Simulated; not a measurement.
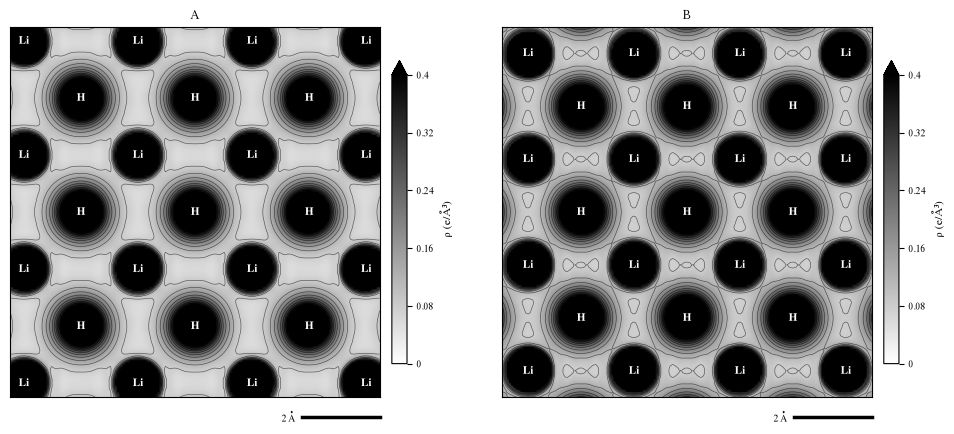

LiH. The valence electron density of two cells that differ in size, on the (110) plane of each (indices in the axes of the calculation cell), at one length scale and on one colour scale; one has 7.1 and the other 8.8 Å³ an atom.

Computed with DFT r2SCAN, scalar-relativistic, plane waves, PAW.

In a PAW calculation such maps are meaningful between the atoms, not at the nuclei.

> Which panel shows the smaller cell, and what does the compression change?

Panel B is the smaller cell, by 20 % in volume. From the larger cell to the smaller, the shortest Li–H contact goes from 2.07 to 1.92 Å, and the density at its midpoint from 0.11 to 0.15 e/Å³, the ELF there from 0.45 to 0.35; the pressure goes from −2.9 to 6 GPa; the Kohn–Sham gap goes from 3.7 eV to 3.5 eV.

Of two timed runs behind this (r2SCAN single point; inputs of 2 atoms), the shorter took 4.6 s of wall time and the longer 5.7 s, on one thread of Intel Xeon at 2.5 GHz (Skylake/Cascade Lake). The hosts were shared, and the program was a development build.
